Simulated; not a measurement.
Band-structure calculation of SnO

SnO (Pmn2₁, 4 atoms in the cell), computed with DFT PBEsol+D3(BJ), scalar-relativistic, plane waves, PAW, no spin polarisation.

The structure derives from a Materials Project entry. Figures and captions count atoms from 1; the log counts them from 0 in places.

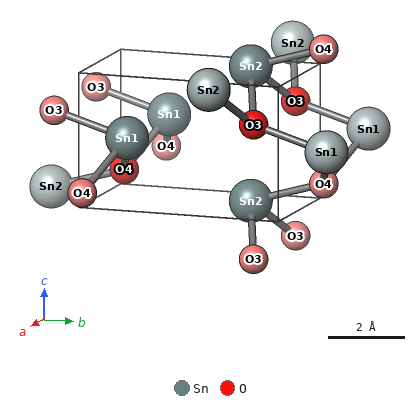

Fig. 1: The structure as given in the input (ball-and-stick view of the cell of the calculation, seen slightly off an axis; neighbours outside the cell are drawn fainter; atoms are numbered from 1 in the order of the input). Near neighbours in the crystal (not all of them lie inside the picture): Sn has 3 O at 2.13 to 2.15 Å; O has 3 Sn at 2.13 to 2.15 Å.

## Results in brief

| quantity | value |
| --- | --- |
| outcome | converged |
| space group (tolerance 0.01 Å) | Pmn2₁ (31) |
| electrons treated | 40 |
| free energy | −13021.9070 eV |
| Fermi energy | 10.241 eV |
| gap on the k-point mesh | 1.00 eV |
| gap on the band path | 1.01 eV |
| pressure | 0.01 GPa |
| largest force (length of the vector) | 0.003 eV/Å |
| hardware | 1 thread of Arm Neoverse V1, 24 GiB of memory available, shared host |
| wall time | 2.2 min |
| peak memory | 0.52 GiB |

## Input
```yaml
crystal:
  lattice:
    - [3.2998498155, 0.0, 0.0]
    - [0.0, 5.5976080479, 0.0]
    - [0.0, 0.0, 3.6297435972]
  atoms:
    - { symbol: Sn, position: [0.0, 0.2426998134, 0.5421031601] }
    - { symbol: Sn, position: [0.5, 0.7573001866, 0.0421031601] }
    - { symbol: O, position: [0.0, 0.8768136142, 0.7078978399] }
    - { symbol: O, position: [0.5, 0.1231863858, 0.2078978399] }
basis:
  ecutwfc: 420
kpoints:
  mp_grid: { grid: [8, 6, 8] }
  band_path:
    path:
      - [[0.0, 0.0, 0.0], [0.5, 0.0, 0.0], [0.5, 0.5, 0.0], [0.0, 0.5, 0.0], [0.0, 0.0, 0.0], [0.0, 0.0, 0.5], [0.5, 0.0, 0.5], [0.5, 0.5, 0.5], [0.0, 0.5, 0.5], [0.0, 0.0, 0.5]]
      - [[0.5, 0.0, 0.0], [0.5, 0.0, 0.5]]
      - [[0.0, 0.5, 0.0], [0.0, 0.5, 0.5]]
      - [[0.5, 0.5, 0.0], [0.5, 0.5, 0.5]]
    npoints: 14
hamiltonian:
  xc: pbesol
  dispersion: d3bj
scf:
  occupations: { method: gaussian, width: 0.02 }
  n_extra_bands: 10
output:
  forces: true
  stress: true
  eigenvalues: true
  populations: true
  dos: { projected: true, de: 0.02, nscf_kmesh: { grid: [12, 9, 12] } }
  bader: true
  write_density: true
  write_potential: true
  elf: true
  volumetric_format: npy
```

Launched with:
```bash
dft run input.yaml --threads 1 --pin off --max-ram 2560MiB --backend cpu --events-out ev --progress --plain --runs-dir out
```

## Output
```
scf.n_extra_bands = 10 over 20 filled bands (N_el = 40.0): the run solves 30 bands
Engine: dft, aarch64-unknown-linux-gnu
Pseudopotentials: kind: paw
Pseudopotential: Sn, paw, valence charge 14, recommended cutoff 420 eV (normal), Sn.paw
Pseudopotential: O, paw, valence charge 6, recommended cutoff 420 eV (normal), O.paw
Functional definition: PBEsol
  exchange = pbesol_x
  correlation = pbesol_c
Crystal: 4 atoms, lattice volume = 67.046 Å³
Basis set: ecut = 420 eV, 1321 PW (Γ), exchange–correlation on 48×80×50 points (8 copies of the dense FFT grid, shifted against one another)
Bands: 30, of which v1, the nominal top of the filled ones, is band 20 counted from 1 (19 counted from 0)
Symmetry: 4 space group operations
Space group: Pmn21 (ITA 31), of the structure as read, at distance tolerance 4.1e-5 Å
k-points: 100 of 384 (time reversal used)
Non-local potential: Sn, projectors of the file, l = 0: 2, l = 1: 2, l = 2: 2, l = 3: 2
Non-local potential: O, projectors of the file, l = 0: 2, l = 1: 2, l = 2: 1
PAW form: soft (Blöchl's): semilocal exchange-correlation on the pseudo side does not see the compensation charge
PAW frozen core: Sn, regenerated for the run's functional, and the local potential with it (the file was generated under x = pbe(κ = 0.804, μ = 0.2195149727645171), c = pbe(β = 0.06672455060314922))
PAW frozen core: O, regenerated for the run's functional, and the local potential with it (the file was generated under x = pbe(κ = 0.804, μ = 0.2195149727645171), c = pbe(β = 0.06672455060314922))
PAW one-centre angular grid: Sn, 590 points (default); XC on 64 Gauss nodes
PAW one-centre angular grid: O, 110 points (default); XC on 64 Gauss nodes
Initial density: superposition of atomic densities (neutral atoms: chi_scale 0, normalization atom), corrected by the library's trained network
Initial wavefunctions: pseudopotential atomic-orbital guess
Functional: x = pbesol(κ = 0.804, μ = 0.12345679012345678), c = pbesol(β = 0.046)
SCF iter   1: F=—  HF=-13021.944143 eV  |F-HF|=—  |Δ(HF+E_count)|=         —  Δρ=1.61e-2  dr2=1.67e-1  ethr=1.77e-3  ⟨swp⟩=6.5  Hψ=14663  notcnv=0  defer=21
preconditioner: auto → none  [insulator: Δε(μ)=0.888 eV  Ē_g=21.427 eV  σ=0.020 eV  W_gap=1.00  n_scr=16 (ndim 8)  ℏωp=28.7 eV  f_vac=0.000  D(μ)=0.00/eV (n_scr^D=0)  ε∞_Penn≈2.8]
SCF iter   2: F=—  HF=-13021.911721 eV  |F-HF|=—  |Δ(HF+E_count)|=   3.24e-2  Δρ=5.26e-3  dr2=2.24e-2  ethr=4.17e-4  ⟨swp⟩=2.0  Hψ=4414  notcnv=0  defer=375
SCF iter   3: F=—  HF=-13021.907097 eV  |F-HF|=—  |Δ(HF+E_count)|=   4.62e-3  Δρ=7.65e-4  dr2=2.80e-4  ethr=5.61e-5  ⟨swp⟩=2.0  Hψ=3808  notcnv=0  defer=383
SCF iter   4: F=—  HF=-13021.907074 eV  |F-HF|=—  |Δ(HF+E_count)|=   2.31e-5  Δρ=1.51e-4  dr2=1.37e-5  ethr=7.00e-7  ⟨swp⟩=3.0  Hψ=4940  notcnv=0  defer=383
SCF iter   5: F=—  HF=-13021.907048 eV  |F-HF|=—  |Δ(HF+E_count)|=   2.67e-5  Δρ=2.98e-5  dr2=5.98e-7  ethr=3.42e-8  ⟨swp⟩=2.0  Hψ=4608  notcnv=0  defer=383
SCF iter   6: F=—  HF=-13021.907048 eV  |F-HF|=—  |Δ(HF+E_count)|=   1.20e-7  Δρ=1.43e-5  dr2=2.27e-7  ethr=2.50e-10  ⟨swp⟩=13.8  Hψ=23247  notcnv=0
SCF iter   7: F=-13021.907048 eV  HF=-13021.907048 eV  |F-HF|=1.04e-9  |Δ(HF+E_count)|=   2.29e-8  Δρ=4.97e-6  dr2=1.37e-8  ethr=2.50e-10  ⟨swp⟩=8.5  Hψ=15653  notcnv=0
SCF 1 converged in 7 iterations: F = -13021.907048 eV  dr2 = 1.37e-8
  greatest PAW one-centre occupation: 0.993 electrons in one spin orbital (limit 2), on the Sn atom at site 0 (counted from 0), in its partial waves of l = 2
```

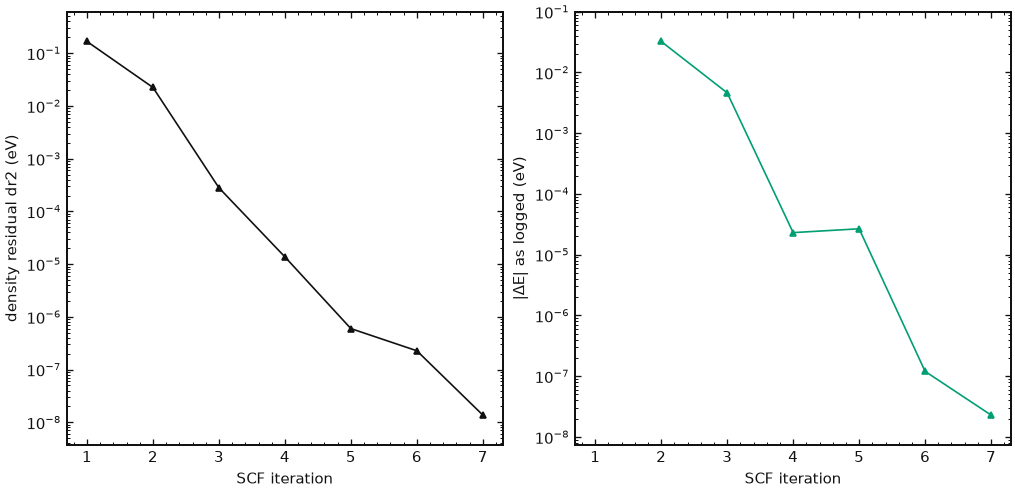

Fig. 2: Convergence of the self-consistent field: density residual dr2 and size of the energy change against the SCF iteration. The residual falls at every step.

```
NSCF: frozen V_eff on 172 k-points
NSCF: frozen V_eff on 245 k-points
SCF converged after 7 iterations
Free energy (F): -13021.907048 eV
Harris-Foulkes:  -13021.907048 eV  (|F-HF|=1.04e-9)
Internal energy: -13021.907048 eV  (E = F + TS)
E sigma→0 (E₀):  -13021.907048 eV
Fermi energy:    10.240683 eV
--- Per-component energies (eV) ---
  E_band       = -166.529452
  E_kinetic    = 723.744870
  E_local      = -2507.226396  (includes V_loc(G=0)·N_el)
  E_nonlocal   = 36.188938
  E_hartree    = 1370.562401
  E_xc         = -904.986837
  E_vxc        = -381.626495  (∫ρ·V_xc dr)
  E_paw        = -8433.754115  (= ΣΔE_a)
  E_vpaw       = -778.741118  (= ΣTr[D̂ρ^β])
  E_aug_tail   = 0.004788  (compensation charges beyond the density's cutoff)
  E_ewald      = -3306.180233
  E_disp       = -0.900718  (pairwise vdW)
  E_core_change = 0.640255  (= ΣΔE_core)
  E_smearing   = -0.000000  (= −TS)
  E_closure    = 0.000000  (closes the sum)
  Σ components = -13021.907048   (vs F -13021.907048, Δ=0.00e0)
--- Forces (eV/Å), atoms counted from 1 ---
  atom   1  Sn    -0.00000000     0.00132665     0.00226429
  atom   2  Sn    -0.00000000    -0.00132665     0.00226429
  atom   3  O      0.00000000    -0.00069345    -0.00234575
  atom   4  O      0.00000000     0.00069345    -0.00234575
  max |Σ_I F_I| component: 1.63e-4 eV/Å
--- Stress (GPa, compression-positive) ---
        0.030150       0.000000       0.000000
        0.000000       0.013680       0.000000
        0.000000       0.000000      -0.019198
  P = ⅓ Tr σ = 0.0082 GPa (0.082 kbar)
--- Band table (eV; the first three rows and the last of 100) ---
  k-point 0: bands = ["-11.6097", "-11.2653", "-11.2086", "-11.1190", "-11.0999", "-11.0900", "-11.0500", "-11.0487", "-10.9755", "-10.9689", "-9.6436", "-7.4212", "2.2499", "3.0014", "5.2191", "5.3610", "5.6716", "6.8902", "7.2735", "9.7401", "12.9733", "13.5647", "16.3120", "16.6195", "17.4454", "18.3567", "18.9766", "19.6524", "20.7923", "20.8349"]
  k-point 1: bands = ["-11.6010", "-11.2797", "-11.1966", "-11.1219", "-11.1069", "-11.0961", "-11.0489", "-11.0441", "-10.9845", "-10.9714", "-9.5332", "-7.4828", "2.1688", "3.0719", "4.8914", "5.4455", "5.7839", "6.8718", "7.5677", "9.5365", "13.1363", "13.1753", "15.7291", "16.3797", "17.4650", "18.2033", "18.8908", "20.4108", "21.2154", "21.7254"]
  k-point 2: bands = ["-11.5749", "-11.3288", "-11.1684", "-11.1285", "-11.1150", "-11.1100", "-11.0438", "-11.0333", "-10.9982", "-10.9787", "-9.2382", "-7.6702", "2.0295", "3.0812", "4.5349", "5.6801", "6.0158", "6.7975", "8.0297", "8.9782", "12.4931", "13.3511", "14.5285", "16.4866", "17.5007", "17.8798", "19.3198", "20.8268", "22.7636", "22.9036"]
  k-point 99: bands = ["-11.6352", "-11.6352", "-11.1418", "-11.1418", "-11.0607", "-11.0607", "-11.0398", "-11.0398", "-10.9705", "-10.9705", "-7.7059", "-7.7059", "2.3163", "2.3163", "5.0178", "5.0178", "5.4276", "5.4276", "9.0868", "9.0868", "11.8754", "11.8754", "13.9520", "13.9520", "15.9752", "15.9752", "20.6483", "20.6483", "21.0820", "21.0820"]
--- Löwdin populations: 4 sites ---
  site symbol       q [e]
     0     Sn     13.1804
     1     Sn     13.1804
     2      O      6.7433
     3      O      6.7433
  spilling = 0.003816 (of n_electrons = 40.000000)
--- Bader charges: 4 sites ---
  site symbol  charge [e]  shift [e]
     0     Sn      1.2487     0.0042
     1     Sn      1.2487     0.0042
     2      O     -1.2488     0.0042
     3      O     -1.2487     0.0042
  estimated error of the sums over rays = 2.8e-4 e
```

## File populations.tsv
```
# site	symbol	l	j	q
# orbitals = lowdin
# n_electrons = 40.000000
# spilling = 0.003816
0	Sn	0_5S	-	1.611610
0	Sn	1_5P	-	1.576264
0	Sn	2_4D	-	9.992499
1	Sn	0_5S	-	1.611610
1	Sn	1_5P	-	1.576264
1	Sn	2_4D	-	9.992499
2	O	0_2S	-	1.773165
2	O	1_2P	-	4.970144
3	O	0_2S	-	1.773165
3	O	1_2P	-	4.970144
```

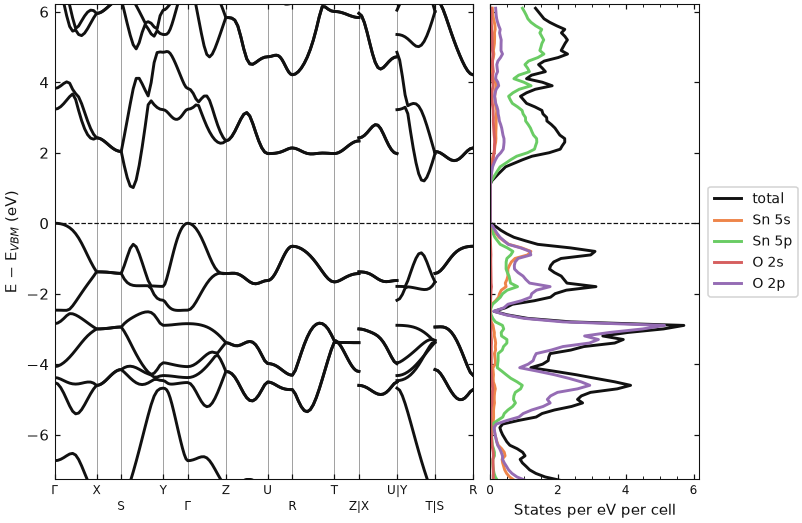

Fig. 3: Band structure along Γ–X–S–Y–Γ–Z–U–R–T–Z|X–U|Y–T|S–R and density of states (projected on Löwdin-orthogonalised atomic shells), with energies from the valence-band top. There is a gap of 1.01 eV on this path, indirect, from Γ to between S and Y.

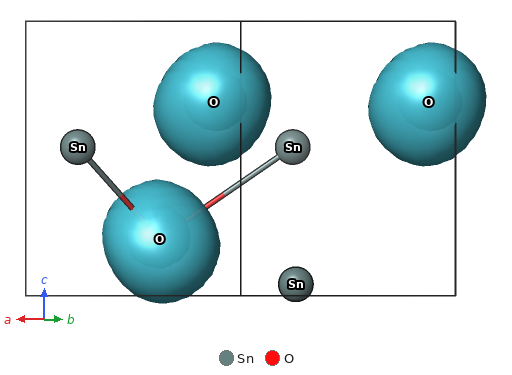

Fig. 4: Isosurface of the ELF at 0.75 (cyan), seen along [110]. Core shells and regions of very low density are left out. Sticks mark near contacts. The outline is the cell set on symmetry axes. Values along some short contacts: Sn–O (2.13 Å): the ELF is about 0.25 at the midpoint. The fields are those of the smooth PAW valence density.

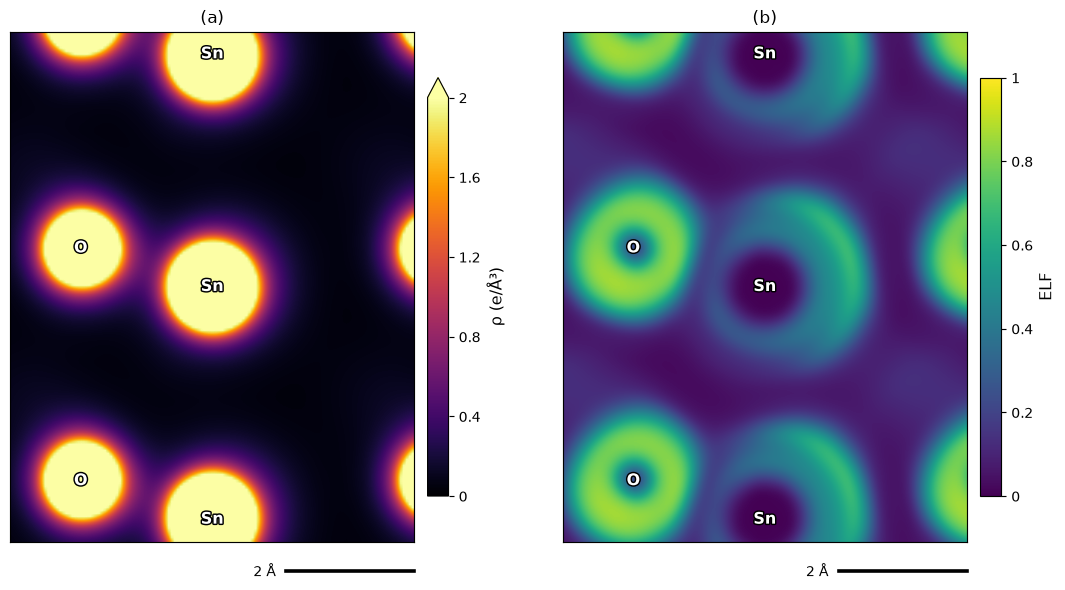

Fig. 5: (a) valence electron density; (b) electron localisation function on the (100) plane of the conventional cell. Atoms in the plane: Sn and O. Sn–O (2.13 Å): ρ is about 0.58 e/Å³ halfway; the ELF is about 0.25 at the midpoint. Away from the nuclei the density in this plane falls to 0.04 e/Å³ at its lowest.
